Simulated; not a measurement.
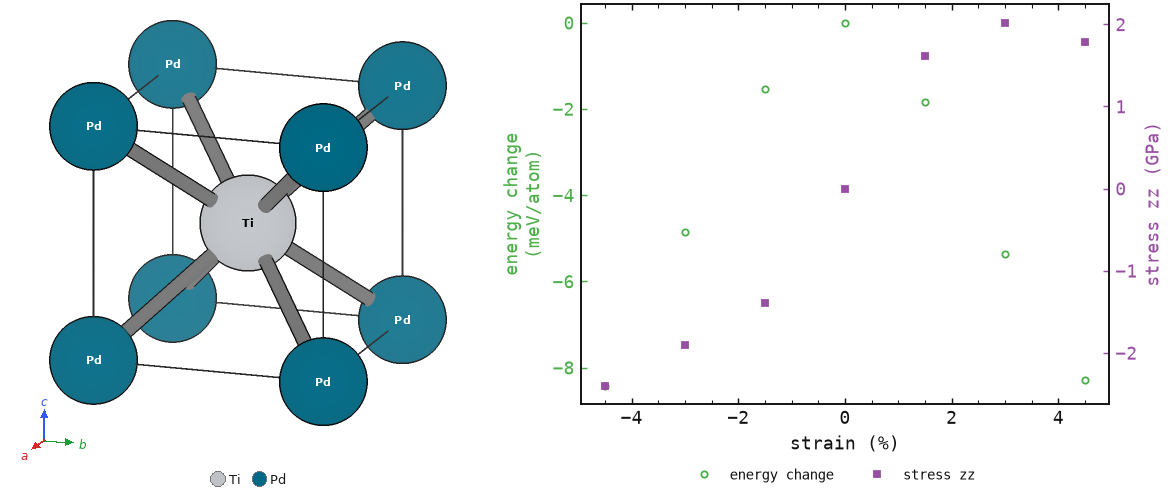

The plot gives the computed energy change and stress zz against strain for TiPd, space group Pm-3m (No. 221). The cell is drawn beside the plot.

Cell as given: a = 3.176 Å, b = 3.176 Å, c = 3.176 Å, α = 90.00°, β = 90.00°, γ = 90.00°; 2 atoms.

Computed with an electronic-structure code: energy, stress and cell of a relaxed crystal along a series of strains, atoms and what the cell freedom names relaxed within the symmetry; stress is positive in compression; plane waves with PAW datasets, Γ-centred k mesh; energies extrapolated to zero smearing. Level: PBE, no spin polarisation.

wave cutoff 420 eV; k mesh 14×14×14; occupations Gaussian; smearing width 0.1 eV; strain kind uniaxial along c; cell freedom lengths a and b free, angles held.

Q: Does the undistorted structure sit at the bottom of the curve?

A: No: the energy falls on both sides, so the starting structure is a maximum along this path and is unstable to this distortion.

Q: At which strain is the energy change least?

A: The lowest computed point is at strain −4.5 % (−8.42 meV/atom), at the edge of the range, so the minimum may lie beyond it; the curve passes over a maximum at 0.0 % (0.00 meV/atom).

Keep in mind: given cell is unstable to this strain.

Wall time of the runs with 2 atoms in the input: PBE single point, 3.6 s; PBE cell relaxation (6 runs), 52 to 65 s each. They ran on one thread (processor not recorded). This isn't a like-for-like benchmark. The program was a development build.
